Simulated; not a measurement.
System: Al₂Cu, space group Fm-3m (No. 225).

The given structure:
```xyz
3
Lattice="-2.0274 2.0274 2.8670 2.0274 -2.0274 2.8670 2.0274 2.0274 -2.8670" Properties=species:S:1:pos:R:3 pbc="T T T"
Al    0.0000    2.0274    1.4335
Al    2.0274    0.0000    1.4335
Cu    0.0000    0.0000    2.8670
```

One of the inputs:
```
crystal:
  lattice:
    - [-1.9645514675, 1.9645514675, 2.7781703423]
    - [1.9645514675, -1.9645514675, 2.7781703423]
    - [1.9645514675, 1.9645514675, -2.7781703423]
  atoms:
    - { symbol: Al, position: [0.75, 0.25, 0.5] }
    - { symbol: Al, position: [0.25, 0.75, 0.5] }
    - { symbol: Cu, position: [0.5, 0.5, 0.0] }
basis:
  ecutwfc: 500
kpoints:
  mp_grid: { grid: [14, 14, 14] }
hamiltonian:
  xc: r2scan
scf:
  occupations: { method: gaussian, width: 0.1 }
output:
  forces: true
  stress: true
  eigenvalues: true
relax:
  adjacent_minimum: "off"
  f_tol: 0.008
  max_steps: 50
  cell: { stress_tol: 0.08, p_target: 12.0 }
```

Run as:
```bash
dft run input.yaml --threads 1 --pin off --max-ram 2560MiB --backend cpu --events-out ev --progress --plain --runs-dir out
```

Computed with an electronic-structure code: volume, enthalpy and cell of a crystal along a series of hydrostatic pressures at zero temperature, keeping its symmetry; changes are against the given cell; the k mesh follows the cell and the gap; plane waves with PAW datasets, Γ-centred k mesh. Level: r2SCAN, no spin polarisation.

```json
{"setting": "wave cutoff", "value": "500 eV"}
{"setting": "occupations", "value": "Gaussian"}
{"setting": "k mesh at zero pressure", "value": "14×14×14"}
{"setting": "smearing width at zero pressure", "value": "0.1 eV"}
```

The change of b equals the change of a; the change of c equals the change of a.

Predict the volume change and change of a against applied pressure. The applied pressure takes the values −1, 0, 1, 4, 12, 25, 50, 90 GPa.

The volume change falls from 0.99 % at applied pressure −1 GPa to −31.60 % at 90 GPa. The change of a falls from 0.33 % at applied pressure −1 GPa to −11.89 % at 90 GPa. The solid is metallic at every point.

```csv
applied pressure (GPa),volume change (%),change of a (%)
-1,0.99,0.33
0,0.00,0.00
1,-0.97,-0.32
4,-3.45,-1.17
12,-8.78,-3.02
25,-15.15,-5.33
50,-23.37,-8.49
90,-31.60,-11.89
```

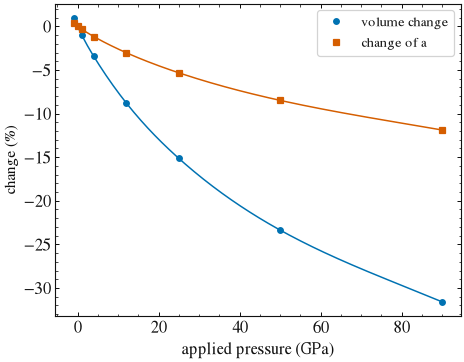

Caveats: far from the equilibrium volume.

Cost: 8 timed runs behind this (inputs of 3 atoms) took 21 to 88 s of wall time each (median 22 s), on one thread of Arm Neoverse V2 or Intel Xeon 6975P-C (Granite Rapids). For example: r2SCAN cell relaxation, 88 s. The hosts were shared with other jobs. The program was a development build.
